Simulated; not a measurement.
# WTeSe (TeWSe-type): one cell under locks on the spin, part 4 of 4

Task: run WTeSe (TeWSe-type) at one cell with the spin set up in several ways. Cell and atoms stay fixed.

DFT PBEsol+U (U_eff = 5 eV on W d), plane waves, PAW, no spin–orbit coupling unless a run says so. The steps go on from the part before.

## Step 5: Total moment locked, 2.00 μB per cell

input.yaml reads:

```yaml
crystal:
  lattice:
    - [3.43710464, 0.0, 0.0]
    - [-1.71855232, 2.97661993, 0.0]
    - [0.0, 0.0, 24.47412973]
  atoms:
    - { symbol: Se, position: [0.6666666667, 0.3333333333, 0.083281] }
    - { symbol: Se, position: [0.6666666667, 0.3333333333, 0.217649] }
    - { symbol: Te, position: [0.3333333333, 0.6666666667, 0.527705] }
    - { symbol: Te, position: [0.3333333333, 0.6666666667, 0.375117] }
    - { symbol: W, position: [0.3333333333, 0.6666666667, 0.150433], spin: 1.0 }
    - { symbol: W, position: [0.6666666667, 0.3333333333, 0.451419], spin: 1.0 }
basis:
  ecutwfc: 420
  ecutrho_ratio: 4
kpoints:
  mp_grid: { grid: [6, 6, 1] }
hamiltonian:
  xc: pbesol
  hubbard:
    sites: [{ site: 4, l: d, u_eff: 5.0 }, { site: 5, l: d, u_eff: 5.0 }]
scf:
  occupations: { method: gaussian, width: 0.05 }
  lower_state_search: "off"
  max_iter: 150
output:
  forces: true
  stress: true
  eigenvalues: true
  populations: true
  hubbard: { sites: [{ site: 4, l: d }, { site: 5, l: d }] }
magnetization:
  spin_polarized: true
  initial_magnetization: 2.0
  spin_locking: { lock_magnetization: hard }
```

The lock stays on to the end, so the result is a constrained state.

Run with:

```bash
$ dft run input.yaml --threads 4 --pin off --max-ram 6144MiB --backend cpu --events-out ev --progress --plain --runs-dir out
```

Output, shortened:

```text
Warning: output.stress: scf.convergence.dr2_threshold = 1e-7 eV (the SCF's general default) is looser than the 6e-10 eV advised for a printed stress (1e-10 eV for each atom of the cell: 6). What an SCF threshold leaves in a stress goes as its square root, and in the free energy as the [...]
Warning: RAYON_NUM_THREADS=4 ignored (pool sized by the plan → 4); use --threads N
[...]
  W4 d_5D: site group C3v (3m)
  W4 d_5D up     Tr n = 2.4545  λ = 0.396 0.396 0.439 0.439 0.785  [2× x2-y2 0.50 E(1.00) | 2× xz 0.50 E(1.00) | z2 1.00 A1(1.00)]
  W4 d_5D dn     Tr n = 2.4799  λ = 0.444 0.444 0.502 0.545 0.545  [2× xz 0.50 E(1.00) | z2 1.00 A1(1.00) | 2× x2-y2 0.50 E(1.00)]
  W5 d_5D: site group C3v (3m)
  W5 d_5D up     Tr n = 3.7264  λ = 0.570 0.570 0.817 0.817 0.951  [2× xz 0.50 E(1.00) | 2× x2-y2 0.50 E(1.00) | z2 1.00 A1(1.00)]
  W5 d_5D dn     Tr n = 1.3585  λ = 0.108 0.185 0.185 0.441 0.441  [z2 1.00 A1(1.00) | 2× x2-y2 0.50 E(1.00) | 2× xz 0.50 E(1.00)]
  Tr n, λ and their labels are of the run-group-symmetrised matrices; stabiliser: 6 of 12 elements of G0×{1,Θ} (closed), max defect 3.0e-15 at τ = 1.1e-3
```

Wall time 15 s (4 threads of Arm Neoverse V2, shared host); peak memory 0.79 GiB.

It ends with no gap, pressure 1.3 GPa, moments in spheres Te -0.14; W 1.73 μB, largest force component 0.57 eV/Å, 6 symmetry operations imposed.

The shells' filling, with natural orbitals sorted by occupation:

```tsv
shell	channel	electrons	over 0.8	0.2 to 0.8	under 0.2
W 5d (atom 5)	up	2.45	0	5	0
W 5d (atom 5)	down	2.48	0	5	0
W 5d (atom 6)	up	3.73	3	2	0
W 5d (atom 6)	down	1.36	0	2	3
```

## Step 6: Ferrimagnetic site moments held at first, then free

Changes to input.yaml since step 5:

```diff
@@ -10,4 +10,4 @@
     - { symbol: Te, position: [0.3333333333, 0.6666666667, 0.375117] }
-    - { symbol: W, position: [0.3333333333, 0.6666666667, 0.150433], spin: 1.0 }
-    - { symbol: W, position: [0.6666666667, 0.3333333333, 0.451419], spin: 1.0 }
+    - { symbol: W, position: [0.3333333333, 0.6666666667, 0.150433], spin: 2.0 }
+    - { symbol: W, position: [0.6666666667, 0.3333333333, 0.451419], spin: -0.8 }
 basis:
@@ -33,3 +33,2 @@
   spin_polarized: true
-  initial_magnetization: 2.0
-  spin_locking: { lock_magnetization: hard }
+  spin_locking: { lock_spins: true, n_iters: 12 }
```

The lock is temporary (n_iters 12) and is released on the way.

Run with:

```bash
$ dft run input.yaml --threads 4 --pin off --max-ram 6144MiB --backend cpu --events-out ev --progress --plain --runs-dir out
```

Output, shortened:

```text
Warning: output.stress: scf.convergence.dr2_threshold = 1e-7 eV (the SCF's general default) is looser than the 6e-10 eV advised for a printed stress (1e-10 eV for each atom of the cell: 6). What an SCF threshold leaves in a stress goes as its square root, and in the free energy as the [...]
Warning: RAYON_NUM_THREADS=4 ignored (pool sized by the plan → 4); use --threads N
[...]
  W4 d_5D: site group C3v (3m)
  W4 d_5D up     Tr n = 3.5573  λ = 0.505 0.505 0.803 0.803 0.941  [2× xz 0.50 E(1.00) | 2× x2-y2 0.50 E(1.00) | z2 1.00 A1(1.00)]
  W4 d_5D dn     Tr n = 1.1918  λ = 0.091 0.172 0.172 0.378 0.378  [z2 1.00 A1(1.00) | 2× x2-y2 0.50 E(1.00) | 2× xz 0.50 E(1.00)]
  W5 d_5D: site group C3v (3m)
  W5 d_5D up     Tr n = 2.6353  λ = 0.506 0.506 0.537 0.537 0.548  [2× xz 0.50 E(1.00) | 2× x2-y2 0.50 E(1.00) | z2 1.00 A1(1.00)]
  W5 d_5D dn     Tr n = 2.6361  λ = 0.506 0.506 0.537 0.537 0.550  [2× xz 0.50 E(1.00) | 2× x2-y2 0.50 E(1.00) | z2 1.00 A1(1.00)]
  Tr n, λ and their labels are of the run-group-symmetrised matrices; stabiliser: 6 of 12 elements of G0×{1,Θ} (closed), max defect 2.9e-15 at τ = 5.3e-4
```

Run time: 16 s. Hardware: 4 threads of Arm Neoverse V2, shared host; peak memory 0.8 GiB.

End state: no gap, pressure 1.1 GPa, moments in spheres Se -0.15; W 1.65 μB, largest force component 0.51 eV/Å, 6 symmetry operations imposed.

The shells' filling, with natural orbitals sorted by occupation:

```tsv
shell	channel	electrons	over 0.8	0.2 to 0.8	under 0.2
W 5d (atom 5)	up	3.56	3	2	0
W 5d (atom 5)	down	1.19	0	2	3
W 5d (atom 6)	up	2.64	0	5	0
W 5d (atom 6)	down	2.64	0	5	0
```

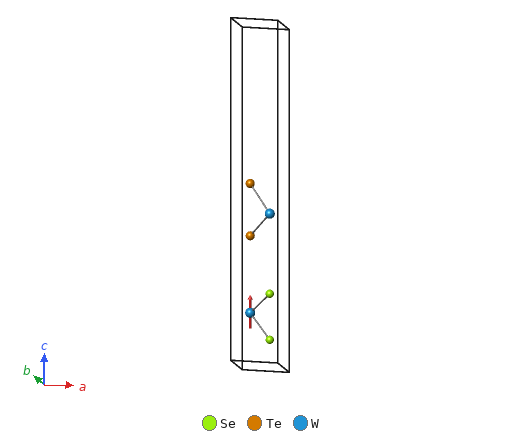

Spin moments on the atoms; the longest arrow is 1.65 μB, and the direction is arbitrary without spin–orbit coupling.

## Step 7: Ferromagnetic start, free, default search

Changes to input.yaml since step 6:

```diff
@@ -11,3 +11,3 @@
     - { symbol: W, position: [0.3333333333, 0.6666666667, 0.150433], spin: 2.0 }
-    - { symbol: W, position: [0.6666666667, 0.3333333333, 0.451419], spin: -0.8 }
+    - { symbol: W, position: [0.6666666667, 0.3333333333, 0.451419], spin: 2.0 }
 basis:
@@ -23,4 +23,2 @@
   occupations: { method: gaussian, width: 0.05 }
-  lower_state_search: "off"
-  max_iter: 150
 output:
@@ -33,2 +31 @@
   spin_polarized: true
-  spin_locking: { lock_spins: true, n_iters: 12 }
```

Run with:

```bash
$ dft run input.yaml --threads 4 --pin off --max-ram 6144MiB --backend cpu --events-out ev --progress --plain --runs-dir out
```

Output, shortened:

```text
Warning: RAYON_NUM_THREADS=4 ignored (pool sized by the plan → 4); use --threads N
Se: projections on atomic orbitals take those of the free atom [Ar] 3d10 4s2 4p4, of charge +0.00 (hamiltonian.pseudopotentials.projection_atoms); the dataset's partial waves leave at most 2.3e-6 of an orbital's norm unspanned inside its sphere
[...]
  W4 d_5D dn     Tr n = 2.4762  λ = 0.445 0.445 0.491 0.491 0.606  [2× xz 0.50 E(1.00) | 2× x2-y2 0.50 E(1.00) | z2 1.00 A1(1.00)]
  W5 d_5D: site group C3v (3m)
  W5 d_5D up     Tr n = 2.6353  λ = 0.506 0.506 0.537 0.537 0.550  [2× xz 0.50 E(1.00) | 3× z2 0.33 E(0.67)]
  W5 d_5D dn     Tr n = 2.6353  λ = 0.506 0.506 0.537 0.537 0.550  [2× xz 0.50 E(1.00) | 3× z2 0.33 E(0.67)]
  Tr n, λ and their labels are of the run-group-symmetrised matrices; stabiliser: 6 of 12 elements of G0×{1,Θ} (closed), max defect 2.8e-15 at τ = 3.0e-3
```

Wall time 69 s (4 threads of Arm Neoverse V2, shared host); peak memory 1.2 GiB.

It ends with a gap on the mesh of 0.15 eV, pressure -2.5 GPa, no moment over 0.05 μB in any sphere, largest force component 0.52 eV/Å, 6 symmetry operations imposed.

The shells' filling, with natural orbitals sorted by occupation:

```tsv
shell	channel	electrons	over 0.8	0.2 to 0.8	under 0.2
W 5d (atom 5)	up	2.48	0	5	0
W 5d (atom 5)	down	2.48	0	5	0
W 5d (atom 6)	up	2.64	0	5	0
W 5d (atom 6)	down	2.64	0	5	0
```

## Step 8: All runs side by side

What follows sums up all 4 parts.

Energies count from the lowest free state and have the smearing extrapolated to zero.

| start | energy (meV/atom) | gap (eV) | pressure (GPa) | largest moment (μB) | SCF cycles | time |
| --- | --- | --- | --- | --- | --- | --- |
| ferromagnetic start, free, default search | 0.0 | 0.15 | -2.5 | 0.00 | 68 | 69 s |
| ferromagnetic start, free, symmetry kept, no search | 0.0 | 0.15 | -2.5 | 0.00 | 56 | 39 s |
| ferromagnetic start, free, natural orbitals of the symmetric run filled by rank | 73.5 | metal | -0.1 | 1.18 | 67 | 2.4 min |
| ferrimagnetic site moments held at first, then free | 75.3 | metal | 1.1 | 1.65 | 41 | 16 s |
| total moment locked, 2.00 μB per cell [held] | 79.2 | metal | 1.3 | 1.73 | 40 | 15 s |
| antiferromagnetic site moments held at first, then free | 145.0 | metal | 2.4 | 1.28 | 48 | 32 s |

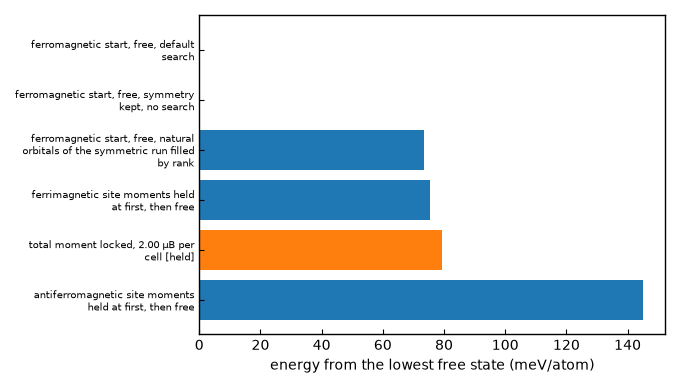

Energy of each end state; held states orange.

The 5 free runs end at 4 energies more than 1 meV/atom apart (states closer than that can still differ), spread over 145 meV/atom; the lowest came from «ferromagnetic start, free, default search» and 1 more start. The run with the program's default settings reaches the lowest one found. So large a U on a 4d or 5d shell is far over usual values; moments found here can be its artefacts. The cheapest of the held states, «total moment locked, 2.00 μB per cell», lies +79 meV/atom from the lowest free state; part of that can come from another filling of the orbitals. The lowest state found need not be the ground state, and the geometry wasn't relaxed for any of them. Spin–orbit coupling is left out.
